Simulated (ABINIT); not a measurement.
# Electronic-structure run of ZrB2 (part 4 of 4)

The same run, continued: ZrB2 (P6/mmm, 3 atoms in the cell); Kohn-Sham DFT of a periodic cell, revPBE, JTH PAW PBE v2.0, no spin polarisation (ABINIT 10.8.3); cutoff 462.59 eV, 10×10×8 k-mesh, fermi-dirac of 0.05 eV. The structure derives from an entry of the Crystallography Open Database.

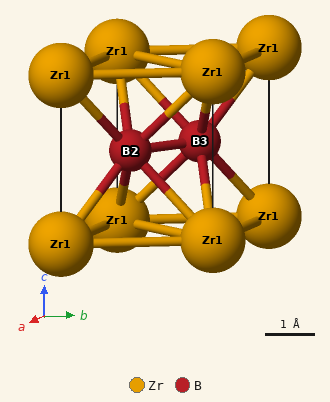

Figure 1. The input geometry (ball-and-stick view of the cell of the calculation, seen slightly off an axis; atoms are numbered from 1 in the order of the input).

## Log, continued
```
 Mean square residual over all n,k,spin=   46.214E-14; max=  99.883E-14
 reduced coordinates (array xred) for    3 atoms
       0.000000000000      0.000000000000      0.000000000000
       0.666666666667      0.333333333333      0.500000000000
       0.333333333333      0.666666666667      0.500000000000

 cartesian coordinates (angstrom) at end:
    1      0.00000000000000     0.00000000000000     0.00000000000000
    2      1.58500000000000     0.91510017666667     1.76650000000000
    3     -0.00000000000000     1.83020035333333     1.76650000000000
 length scales=  1.889726125908  1.889726125908  1.889726125908 bohr
              =  1.000000000000  1.000000000000  1.000000000000 angstroms
 Eigenvalues (   eV  ) for nkpt=  56  k points:
 kpt#   1, nband= 17, wtk=  1.00000, kpt=  0.0000  0.0000  0.0000 (reduced coord)
 -36.07056  -14.24801  -13.70299  -13.70299   -0.17863    9.97221    9.97221   10.01609
  10.24023   15.99614   15.99614   16.78783   16.78783   17.42194   17.75208   17.75208
  20.45068
 kpt#   2, nband= 17, wtk=  1.00000, kpt=  0.0556  0.0000  0.0000 (reduced coord)
 -36.06711  -14.24286  -13.73339  -13.70956   -0.11635    9.78117    9.97435   10.07707
  10.16986   15.95654   16.10071   16.33248   16.48229   17.70891   18.07383   18.23606
  20.23512
 kpt#   3, nband= 17, wtk=  1.00000, kpt=  0.1111  0.0000  0.0000 (reduced coord)
 -36.05715  -14.22800  -13.81999  -13.72840    0.06724    9.27598    9.97347    9.98166
  10.24197   15.62342   15.84548   16.11176   16.35261   18.41818   18.50118   19.14418
  19.75842
 kpt#   4, nband= 17, wtk=  1.00000, kpt=  0.1667  0.0000  0.0000 (reduced coord)
 -36.04185  -14.20519  -13.95020  -13.75710    0.36308    8.58547    9.72622    9.95270
  10.44836   15.02990   15.68308   15.92990   16.55062   18.72836   19.39285   19.48011
  20.22323
 kpt#   5, nband= 17, wtk=  1.00000, kpt=  0.2222  0.0000  0.0000 (reduced coord)
 -36.02301  -14.17702  -14.10606  -13.79204    0.75877    7.80866    9.45344    9.89899
  10.58385   14.74124   15.49519   15.97157   16.42781   18.85329   19.50031   20.70073
  21.42094
 kpt#   6, nband= 17, wtk=  1.00000, kpt=  0.2778  0.0000  0.0000 (reduced coord)
 -36.00285  -14.26765  -14.14686  -13.82889    1.24091    7.00024    9.19945    9.81460
  10.54605   14.89080   15.30711   16.01790   16.21682   18.90268   20.07472   22.00545
  22.70402
 kpt#   7, nband= 17, wtk=  1.00000, kpt=  0.3333  0.0000  0.0000 (reduced coord)
 -35.98382  -14.41576  -14.11833  -13.86327    1.79669    6.18759    8.98671    9.71624
  10.35893   15.14005   15.45678   15.55216   16.60412   18.91864   20.86898   22.55186
  23.45283
 kpt#   8, nband= 17, wtk=  1.00000, kpt=  0.3889  0.0000  0.0000 (reduced coord)
 -35.96824  -14.53400  -14.09499  -13.89109    2.41369    5.38681    8.82833    9.62648
  10.13679   15.00999   15.16596   16.28847   17.03555   18.93414   21.68624   21.78784
  24.75481
 kpt#   9, nband= 17, wtk=  1.00000, kpt=  0.4444  0.0000  0.0000 (reduced coord)
 -35.95804  -14.60999  -14.07967  -13.90915    3.07541    4.61497    8.73137    9.56457
   9.97254   14.91777   14.92782   17.15800   17.38299   18.99512   20.84741   22.33674
  26.00943
 kpt#  10, nband= 17, wtk=  1.00000, kpt=  0.5000  0.0000  0.0000 (reduced coord)
 -35.95449  -14.63619  -14.07433  -13.91537    3.61481    4.03900    8.69876    9.54262
   9.91327   14.83264   14.89976   17.51821   17.59370   19.10200   20.29147   22.59527
  26.90560
 kpt#  11, nband= 17, wtk=  1.00000, kpt=  0.4667  0.0667  0.0000 (reduced coord)
 -35.95324  -14.62352  -14.07248  -13.94263    3.68792    4.06798    8.75732    8.84868
  10.58825   13.64824   16.18556   16.97269   17.51804   19.75109   20.45830   22.52471
  26.62927
 kpt#  12, nband= 17, wtk=  1.00000, kpt=  0.4333  0.1333  0.0000 (reduced coord)
 -35.94987  -14.58626  -14.06750  -14.01860    3.90062    4.15543    7.96569    8.93272
  11.44233   12.55368   16.11776   17.24206   17.57362   20.91381   21.00130   22.31959
  26.08393
 kpt#  13, nband= 17, wtk=  1.00000, kpt=  0.4000  0.2000  0.0000 (reduced coord)
 -35.94545  -14.52681  -14.12762  -14.06094    4.23155    4.30203    7.06016    9.22370
  11.59742   12.36935   15.32827   16.75013   18.97431   21.92354   21.99842   22.20438
  25.56270
 kpt#  14, nband= 17, wtk=  1.00000, kpt=  0.3667  0.2667  0.0000 (reduced coord)
 -35.94153  -14.44891  -14.24810  -14.05511    4.50904    4.62916    6.19346    9.62813
  10.79105   13.35634   14.66737   16.14822   20.26082   21.58832   23.11430   23.52387
  24.92031
 kpt#  15, nband= 17, wtk=  1.00000, kpt=  0.3333  0.3333  0.0000 (reduced coord)
 -35.93985  -14.35737  -14.35737  -14.05261    4.77851    4.77851    5.68586   10.14256
  10.14256   14.15714   14.15714   15.75746   21.12105   21.12105   24.16542   24.16542
  25.03899
 kpt#  16, nband= 17, wtk=  1.00000, kpt=  0.3000  0.3000  0.0000 (reduced coord)
 -35.94200  -14.43535  -14.25772  -14.05581    4.15509    5.11365    6.06388    9.65614
  10.76149   13.80847   14.01972   16.33175   20.62969   21.16258   23.37927   23.61828
  23.96135
 kpt#  17, nband= 17, wtk=  1.00000, kpt=  0.2667  0.2667  0.0000 (reduced coord)
 -35.94905  -14.46771  -14.15573  -14.06636    3.38123    5.51803    6.70165    9.33155
  11.47606   13.38322   13.62587   17.32197   20.14672   20.59031   21.79823   23.00364
  23.55462
 kpt#  18, nband= 17, wtk=  1.00000, kpt=  0.2333  0.2333  0.0000 (reduced coord)
 -35.96133  -14.44716  -14.08475  -14.05686    2.63972    5.99526    7.40581    9.16342
  12.27180   12.70100   13.60845   17.94874   19.70467   19.81351   20.53195   22.36481
  23.32808
 kpt#  19, nband= 17, wtk=  1.00000, kpt=  0.2000  0.2000  0.0000 (reduced coord)
 -35.97826  -14.37424  -14.11009  -13.96575    1.95980    6.54731    8.12491    9.14024
  12.06029   13.12351   13.75057   17.63411   19.01011   19.33918   19.97363   21.69793
  23.33199
 kpt#  20, nband= 17, wtk=  1.00000, kpt=  0.1667  0.1667  0.0000 (reduced coord)
 -35.99842  -14.25738  -14.14026  -13.88595    1.35379    7.17158    8.80526    9.24302
  11.48817   13.98622   14.04196   16.79917   18.24353   19.09639   19.76005   20.99254
  23.16053
 kpt#  21, nband= 17, wtk=  1.00000, kpt=  0.1333  0.1333  0.0000 (reduced coord)
 -36.01972  -14.17212  -14.11236  -13.81975    0.83195    7.85575    9.37315    9.44357
  10.99651   14.46841   14.78180   16.11942   17.54278   19.04221   19.48001   20.23313
  21.60849
 kpt#  22, nband= 17, wtk=  1.00000, kpt=  0.1000  0.1000  0.0000 (reduced coord)
 -36.03975  -14.20205  -13.96082  -13.76830    0.40535    8.56893    9.70193    9.75189
  10.59183   15.01156   15.40202   15.83778   16.93114   19.10684   19.24979   19.39477
  20.23568
 kpt#  23, nband= 17, wtk=  1.00000, kpt=  0.0667  0.0667  0.0000 (reduced coord)
 -36.05612  -14.22647  -13.82738  -13.73183    0.08662    9.24653    9.92622    9.96424
  10.28240   15.64686   15.77808   15.99074   16.43967   18.48852   18.64497   19.12641
  19.70898
 kpt#  24, nband= 17, wtk=  1.00000, kpt=  0.0333  0.0333  0.0000 (reduced coord)
 -36.06684  -14.24246  -13.73570  -13.71017   -0.11139    9.76849    9.97019   10.08399
  10.16443   15.94981   16.11239   16.32786   16.43943   17.73298   18.11028   18.24922
  20.21909
 kpt#  25, nband= 17, wtk=  1.00000, kpt=  0.0000  0.0000  0.0000 (reduced coord)
 -36.07056  -14.24801  -13.70299  -13.70299   -0.17863    9.97221    9.97221   10.01609
  10.24023   15.99614   15.99614   16.78783   16.78783   17.42194   17.75208   17.75208
  20.45068
 kpt#  26, nband= 17, wtk=  1.00000, kpt=  0.0000  0.0000  0.0714 (reduced coord)
 -36.06961  -14.26669  -13.70172  -13.70172   -0.10284    9.35828   10.02033   10.02033
  10.87304   15.56607   15.56607   16.62775   16.62775   17.43124   18.29630   18.29630
  20.41492
 kpt#  27, nband= 17, wtk=  1.00000, kpt=  0.0000  0.0000  0.1429 (reduced coord)
 -36.06695  -14.31866  -13.69818  -13.69818    0.11681    8.57605   10.16360   10.16360
  11.59379   14.84856   14.84856   16.19108   16.19108   17.45807   19.35047   19.35047
  20.31537
 kpt#  28, nband= 17, wtk=  1.00000, kpt=  0.0000  0.0000  0.2143 (reduced coord)
 -36.06309  -14.39262  -13.69306  -13.69306    0.45757    7.78363   10.39772   10.39772
  12.32019   14.18514   14.18514   15.57570   15.57570   17.49936   20.17299   20.55324
  20.55324
 kpt#  29, nband= 17, wtk=  1.00000, kpt=  0.0000  0.0000  0.2857 (reduced coord)
 -36.05881  -14.47309  -13.68736  -13.68736    0.88070    7.01678   10.71330   10.71330
  13.04529   13.64443   13.64443   14.88236   14.88236   17.54919   20.01572   21.79237
  21.79237
 kpt#  30, nband= 17, wtk=  1.00000, kpt=  0.0000  0.0000  0.3571 (reduced coord)
 -36.05495  -14.54420  -13.68221  -13.68221    1.32544    6.33236   11.08809   11.08809
  13.24854   13.24854   13.72201   14.19898   14.19898   17.59848   19.87350   22.95610
  22.95614
 kpt#  31, nband= 17, wtk=  1.00000, kpt=  0.0000  0.0000  0.4286 (reduced coord)
 -36.05227  -14.59273  -13.67867  -13.67867    1.69267    5.82380   11.45910   11.45910
  13.00766   13.00766   13.62870   13.62870   14.23941   17.63555   19.77399   23.74993
  23.85620
 kpt#  32, nband= 17, wtk=  1.00000, kpt=  0.0000  0.0000  0.5000 (reduced coord)
 -36.05131  -14.60990  -13.67739  -13.67739    1.84261    5.62730   11.64430   11.64430
  12.92686   12.92686   13.37504   13.37504   14.44033   17.64950   19.73818   23.35092
  24.21228
 kpt#  33, nband= 17, wtk=  1.00000, kpt=  0.0556  0.0000  0.5000 (reduced coord)
 -36.04791  -14.60276  -13.70628  -13.68357    1.85511    5.71862   11.11243   11.21939
  13.12344   13.36088   13.42353   13.46193   14.48729   17.97001   19.87310   23.28161
  24.24320
 kpt#  34, nband= 17, wtk=  1.00000, kpt=  0.1111  0.0000  0.5000 (reduced coord)
 -36.03809  -14.58213  -13.78873  -13.70131    1.89317    5.98427   10.18895   10.53666
  12.54377   13.72007   14.00656   14.31602   14.62709   18.73777   20.24644   23.02891
  24.20599
 kpt#  35, nband= 17, wtk=  1.00000, kpt=  0.1667  0.0000  0.5000 (reduced coord)
 -36.02299  -14.55031  -13.91299  -13.72834    1.95807    6.39897    9.21943    9.88752
  11.88192   14.14139   14.56744   14.85271   15.29464   19.64936   20.72690   22.69659
  24.21151
 kpt#  36, nband= 17, wtk=  1.00000, kpt=  0.2222  0.0000  0.5000 (reduced coord)
 -36.00440  -14.51092  -14.06215  -13.76129    2.05092    6.91890    8.28642    9.31900
  11.27271   14.71128   15.03732   15.14904   16.27902   20.46570   20.93152   22.68972
  24.26826
 kpt#  37, nband= 17, wtk=  1.00000, kpt=  0.2778  0.0000  0.5000 (reduced coord)
 -35.98453  -14.46858  -14.21721  -13.79605    2.17150    7.43336    7.47675    8.84524
  10.79117   15.40573   15.45266   15.48948   17.20425   20.58248   20.97525   23.29973
  24.40542
 kpt#  38, nband= 17, wtk=  1.00000, kpt=  0.3333  0.0000  0.5000 (reduced coord)
 -35.96576  -14.42836  -14.35969  -13.82847    2.31429    6.69411    7.97344    8.47258
  10.49816   15.83105   15.84341   16.18406   17.99904   20.01764   21.06833   24.20498
  24.63057
 kpt#  39, nband= 17, wtk=  1.00000, kpt=  0.3889  0.0000  0.5000 (reduced coord)
 -35.95040  -14.47363  -14.39525  -13.85472    2.46362    6.10517    8.20451    8.30008
  10.43189   16.11560   16.21390   16.97116   18.59745   19.45305   20.89172   24.62276
  24.96088
 kpt#  40, nband= 17, wtk=  1.00000, kpt=  0.4444  0.0000  0.5000 (reduced coord)
 -35.94034  -14.54702  -14.37351  -13.87179    2.58616    5.71303    8.04288    8.43612
  10.51709   16.29185   16.52177   17.61963   18.96079   19.00813   20.70261   24.00418
  24.76339
 kpt#  41, nband= 17, wtk=  1.00000, kpt=  0.5000  0.0000  0.5000 (reduced coord)
 -35.93684  -14.57234  -14.36595  -13.87771    2.63540    5.57288    7.98881    8.46529
  10.57556   16.34796   16.65387   17.88756   18.82737   19.08124   20.63233   23.65855
  24.92170
 kpt#  42, nband= 17, wtk=  1.00000, kpt=  0.4667  0.0667  0.5000 (reduced coord)
 -35.93561  -14.56002  -14.36333  -13.90380    2.68303    5.47489    7.94780    8.56832
  10.53114   16.37279   16.86439   17.94139   18.83159   19.13790   20.55612   22.70201
  24.90008
 kpt#  43, nband= 17, wtk=  1.00000, kpt=  0.4333  0.1333  0.5000 (reduced coord)
 -35.93230  -14.52395  -14.35629  -13.97669    2.82568    5.19584    7.85353    8.85564
  10.40897   16.44252   17.39614   18.10151   18.83887   19.36515   20.33576   21.45501
  24.04851
 kpt#  44, nband= 17, wtk=  1.00000, kpt=  0.4000  0.2000  0.5000 (reduced coord)
 -35.92794  -14.46638  -14.34701  -14.08142    3.06316    4.78327    7.75721    9.25961
  10.23849   16.54213   17.96547   18.36413   18.83115   19.94625   19.99401   20.40270
  23.20665
 kpt#  45, nband= 17, wtk=  1.00000, kpt=  0.3667  0.2667  0.5000 (reduced coord)
 -35.92407  -14.39106  -14.33876  -14.19739    3.39471    4.30393    7.68985    9.66227
  10.05862   16.64298   18.34878   18.72199   18.77269   19.57302   19.67146   20.96275
  22.47129
 kpt#  46, nband= 17, wtk=  1.00000, kpt=  0.3333  0.3333  0.5000 (reduced coord)
 -35.92241  -14.33521  -14.30267  -14.30267    3.81957    3.81957    7.66523    9.90972
   9.90972   16.69337   18.60992   18.60992   19.16298   19.16298   19.34477   21.91539
  21.91540
 kpt#  47, nband= 17, wtk=  1.00000, kpt=  0.3000  0.3000  0.5000 (reduced coord)
 -35.92453  -14.37795  -14.33975  -14.20665    3.37252    4.33626    7.69374    9.82773
   9.87764   16.61805   18.29811   18.68181   18.81830   19.62883   19.66601   21.58764
  21.62902
 kpt#  48, nband= 17, wtk=  1.00000, kpt=  0.2667  0.2667  0.5000 (reduced coord)
 -35.93148  -14.40927  -14.35475  -14.10862    2.98557    4.94265    7.78849    9.55187
   9.84183   16.38064   17.84659   18.15341   18.89286   20.19360   20.43959   20.94914
  21.47029
 kpt#  49, nband= 17, wtk=  1.00000, kpt=  0.2333  0.2333  0.5000 (reduced coord)
 -35.94359  -14.38958  -14.38082  -14.01382    2.66666    5.63578    7.96574    9.01427
   9.97370   16.02074   17.30941   17.51393   18.56692   20.67777   20.70033   21.48571
  21.61291
 kpt#  50, nband= 17, wtk=  1.00000, kpt=  0.2000  0.2000  0.5000 (reduced coord)
 -35.96028  -14.41673  -14.31945  -13.92673    2.41374    6.41144    8.24114    8.36509
  10.23678   15.59843   16.73504   16.76591   17.84507   20.94442   20.99967   21.53703
  22.92911
 kpt#  51, nband= 17, wtk=  1.00000, kpt=  0.1667  0.1667  0.5000 (reduced coord)
 -35.98016  -14.45928  -14.20717  -13.85066    2.21916    7.26311    7.68440    8.62702
  10.63602   15.14778   16.00445   16.14522   16.98472   20.99397   21.41290   21.51297
  24.17359
 kpt#  52, nband= 17, wtk=  1.00000, kpt=  0.1333  0.1333  0.5000 (reduced coord)
 -36.00116  -14.50406  -14.06810  -13.78776    2.07360    7.03274    8.18095    9.12899
  11.16550   14.66465   15.36430   15.53689   16.08876   20.55070   21.28688   21.96403
  24.78588
 kpt#  53, nband= 17, wtk=  1.00000, kpt=  0.1000  0.1000  0.5000 (reduced coord)
 -36.02092  -14.54593  -13.92310  -13.73901    1.96849    6.46047    9.14900    9.74264
  11.80281   14.16523   14.88919   14.92365   15.18131   19.74859   20.82303   22.51657
  24.35804
 kpt#  54, nband= 17, wtk=  1.00000, kpt=  0.0667  0.0667  0.5000 (reduced coord)
 -36.03707  -14.57999  -13.79577  -13.70456    1.89737    6.01229   10.13927   10.44835
  12.49296   13.74190   14.17816   14.27606   14.64710   18.80669   20.28548   22.98666
  24.23610
 kpt#  55, nband= 17, wtk=  1.00000, kpt=  0.0333  0.0333  0.5000 (reduced coord)
 -36.04764  -14.60219  -13.70847  -13.68415    1.85612    5.72588   11.08521   11.18693
  13.10512   13.42019   13.42196   13.46859   14.49119   17.99385   19.88371   23.27494
  24.23644
 kpt#  56, nband= 17, wtk=  1.00000, kpt=  0.0000  0.0000  0.5000 (reduced coord)
 -36.05131  -14.60990  -13.67739  -13.67739    1.84261    5.62730   11.64430   11.64430
  12.92686   12.92686   13.37504   13.37504   14.44033   17.64950   19.73818   23.35092
  24.21228

== END DATASET(S) ==============================================================
================================================================================

 -outvars: echo values of variables after computation  --------
            acell      1.8897261259E+00  1.8897261259E+00  1.8897261259E+00 Bohr
           etotal1    -5.3252284821E+01
            fcart1    -0.0000000000E+00 -2.1626146096E-30 -0.0000000000E+00
                      -0.0000000000E+00  2.3788760706E-29 -0.0000000000E+00
                      -0.0000000000E+00 -2.1626146096E-29 -0.0000000000E+00
            rprim      3.1700000000E+00  0.0000000000E+00  0.0000000000E+00
                      -1.5850000000E+00  2.7453005300E+00  0.0000000000E+00
                       0.0000000000E+00  0.0000000000E+00  3.5330000000E+00
           strten1    -1.0173779844E-04 -1.0173779847E-04 -1.2904576828E-04
                       0.0000000000E+00  0.0000000000E+00  0.0000000000E+00
           xangst      0.0000000000E+00  0.0000000000E+00  0.0000000000E+00
                       1.5850000000E+00  9.1510017667E-01  1.7665000000E+00
                      -5.8094647989E-17  1.8302003533E+00  1.7665000000E+00
             xred      0.0000000000E+00  0.0000000000E+00  0.0000000000E+00
                       6.6666666667E-01  3.3333333333E-01  5.0000000000E-01
                       3.3333333333E-01  6.6666666667E-01  5.0000000000E-01
 Calculation completed.
```

This output came from the following input.

## Input file
```
ndtset 2

pp_dirpath "./"
pseudos "Zr.GGA_PBE-JTH.xml, B.GGA_PBE-JTH.xml"

acell 3*1.0 Angstrom
rprim
     3.1700000000     0.0000000000     0.0000000000
    -1.5850000000     2.7453005300     0.0000000000
     0.0000000000     0.0000000000     3.5330000000
ntypat 2
znucl 40 5
natom 3
typat 1 2 2
xred
     0.0000000000     0.0000000000     0.0000000000
     0.6666666667     0.3333333333     0.5000000000
     0.3333333333     0.6666666667     0.5000000000

ecut 17.0
pawecutdg 34.0

ixc 14

occopt 3
tsmear 0.00183747

nstep 100

iomode 3
prtwf 0
prteig 0
prtebands 0
enunit 1
prtden1 1

kptopt1 1
ngkpt1 10 10 8
nshiftk1 1
shiftk1 0.0 0.0 0.0
nband1 13
tolvrs1 1.0e-9

iscf2 -2
getden2 1
nband2 17
nbdbuf2 2
tolwfr2 1.0e-12
kptopt2 -7
ndivsm2 5
prteig2 1
kptbounds2
     0.0000000000     0.0000000000     0.0000000000
     0.5000000000     0.0000000000     0.0000000000
     0.3333333333     0.3333333333     0.0000000000
     0.0000000000     0.0000000000     0.0000000000
     0.0000000000     0.0000000000     0.5000000000
     0.5000000000     0.0000000000     0.5000000000
     0.3333333333     0.3333333333     0.5000000000
     0.0000000000     0.0000000000     0.5000000000
```

Command:
```bash
abinit run.abi > log 2>&1
```

## Key numbers

| quantity | value |
| --- | --- |
| outcome | converged |
| space group (tolerance 0.01 Å) | P6/mmm (191) |
| electrons treated | 18 |
| free energy | −1449.0685 eV |
| Fermi energy | 12.514 eV |
| gap on the k-point mesh | none (metallic) |
| pressure | 3.26 GPa |
| largest force (length of the vector) | under 0.001 eV/Å |
| hardware | 1 thread of Arm Neoverse V2, 24 GiB of memory available, shared host |
| wall time | 25 s |
| peak memory | 0.11 GiB |
